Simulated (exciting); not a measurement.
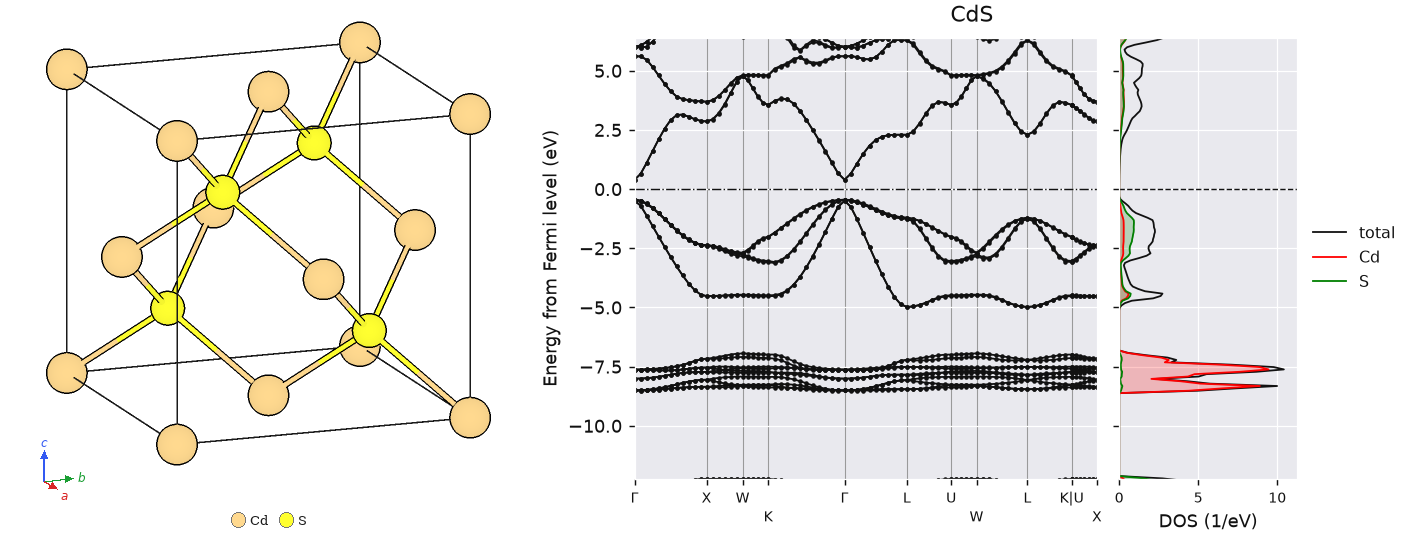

Band structure and density of states, beside the structure. Energies are counted from the Fermi level. The partial curves are projected inside the muffin-tin spheres; the rest of the total lies in parts that aren't drawn and between the spheres.

System: zincblende CdS, space group F-43m (No. 216), 2 atoms in the primitive cell.

```cif
data_structure
_symmetry_space_group_name_H-M 'F-43m'
_symmetry_Int_Tables_number 216
_cell_length_a 5.8330
_cell_length_b 5.8330
_cell_length_c 5.8330
_cell_angle_alpha 90.000
_cell_angle_beta 90.000
_cell_angle_gamma 90.000
_cell_volume 198.46
loop_
_atom_site_label
_atom_site_type_symbol
_atom_site_symmetry_multiplicity
_atom_site_Wyckoff_symbol
_atom_site_fract_x
_atom_site_fract_y
_atom_site_fract_z
_atom_site_occupancy
Cd1 Cd 4 a 0.00000 0.00000 0.00000 1
S1 S 4 c 0.25000 0.25000 0.25000 1
```

Level of theory: LDA, all-electron LAPW+lo, shipped species files, valence relativity iora*, spin-orbit coupling, no magnetisation, 6×6×6 k mesh; code exciting sodium.

**Read off the fundamental gap and say whether it is direct.**

The material is gapped. The gap along this path is 0.84 eV and direct: both edges lie at Γ.

**Which states form the top of the valence band?**

By projected weight, the top eV of the valence band is S (78 %) and Cd (22 %).

LDA, GGA and most meta-GGA functionals understate gaps. The usual form of CdS is wurtzite, though both occur.

Run time: the LDA band structure with spin-orbit coupling behind this (2 atoms in its input) took 2.9 min on one thread of Arm Neoverse V1. Launch command: `OMP_NUM_THREADS=1 exciting_smp`. The host was shared with other jobs, which can slow a run.
